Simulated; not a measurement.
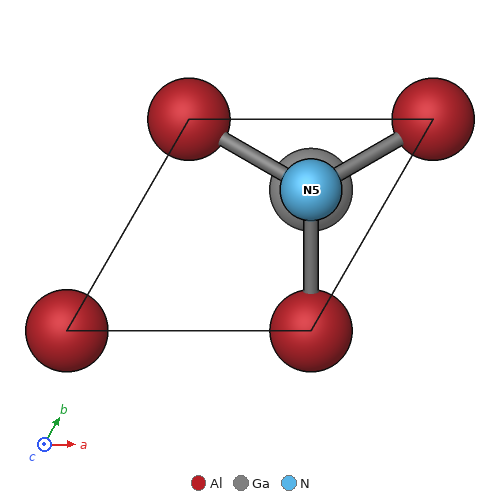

Two computed energy maps of cells of AlGaN₂. The picture above is the structure of the first map.

Map 1

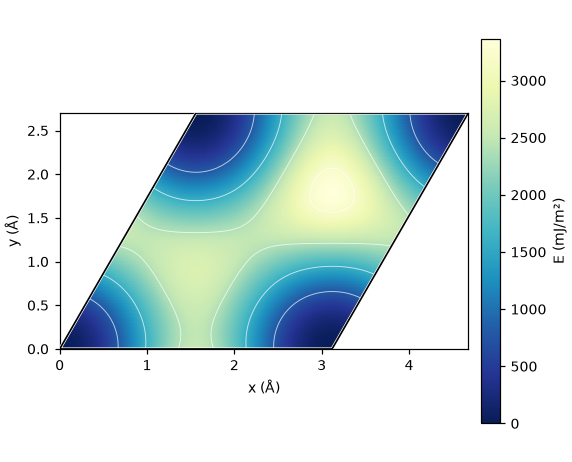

AlGaN2 (P3m1, No. 156; 8 atoms in the cell). Gamma surface: rigid slide across a plane, one fault a cell; the plane is (0 0 1) of the conventional cell, and the faces at the cut hold N and Ga. Places are given modulo a cell vector. The map is drawn in real space over the plane of the slide. Nothing is relaxed (rigid halves, spacing across the cut fixed). The grid has 9 × 9 points; 19 points were computed and 62 follow by symmetry. All energies are given in mJ/m² relative to the lowest grid point. Computed with DFT LDA, scalar-relativistic, plane waves, PAW. Settings: cutoff 520 eV, k-mesh 8×8×3 in the order of the run's cell vectors, gaussian smearing 0.05 eV, no spin polarisation.

The picture shows a smooth colour map with a few white contour lines, the outline of one cell of the plane. Between grid points the surface is interpolated.

Map 2

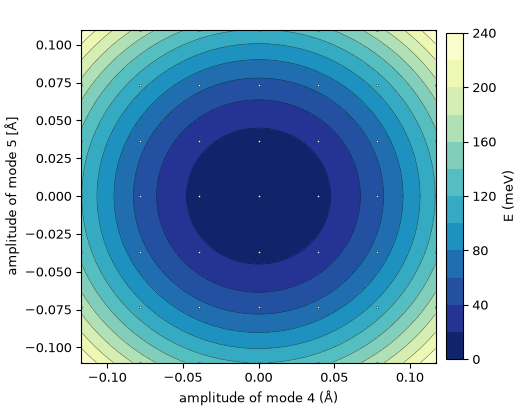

AlGaN2 (P3m1, No. 156; 8 atoms in the cell). The energy is mapped over two normal modes frozen in (zone-centre modes of the 8-atom cell of this scan, which folds in the wave vector (0, 1/2, 1/2) of the primitive cell). The first coordinate is: amplitude of mode 4 (176 cm⁻¹), largest displacement; the second: amplitude of mode 5 (182 cm⁻¹), largest displacement. Nothing is relaxed (the cell and all other modes fixed). Grid: 7 × 7 points; 16 points were computed and 33 follow by symmetry. Points are written as (first, second). All energies are given in meV per cell relative to the lowest grid point. This map comes from an electronic-structure code, DFT LDA, scalar-relativistic, plane waves, PAW. Settings: cutoff 520 eV, k-mesh 8×8×8, gaussian smearing 0.05 eV, no spin polarisation.

The picture shows filled contours, dots at the grid points. Between grid points the surface is interpolated.

Question: Summarise the maps one by one.

Answer: Map 1: The lowest grid point is at (0/9, 0/9) of the cell vectors. It is the only kind of minimum in the scanned range. The highest grid point, (6/9, 6/9) of the cell vectors, lies 3367 mJ/m² above the lowest. On the interpolated surface the easiest way out of the lowest well to its copy in the next cell or period passes a barrier of about 2500 mJ/m². The gap on the k-mesh is 3.1 eV at the lowest point and runs from 2.0 to 3.1 eV over the map.
Map 2: The lowest grid point is at (0.000 Å, 0.000 Å). It is the only kind of minimum in the scanned range. The highest grid point, (−0.117 Å, −0.110 Å), lies 240 meV above the lowest. The gap on the k-mesh is 3.1 eV at the lowest point and runs from 3.0 to 3.1 eV over the map.

Question: Maps 1, 2 start from a relaxed reference structure. Do they show a way to lower its energy?

Answer: No. In each of them the reference is the lowest point, within the accuracy of the grid, so it is stable against the distortions scanned (other distortions weren't tried).

PAW datasets: the set soft_1.

Of two timed runs behind this (inputs of 8 atoms), the shorter needed 11 min of wall time and the longer 22 min, on 2 threads of Arm Neoverse N1. Launch command: `dft run input.yaml --threads 2 --pin off --max-ram 4096MiB --backend cpu --events-out ev --progress --plain --runs-dir out`. The hosts were shared, and the program was a development build.
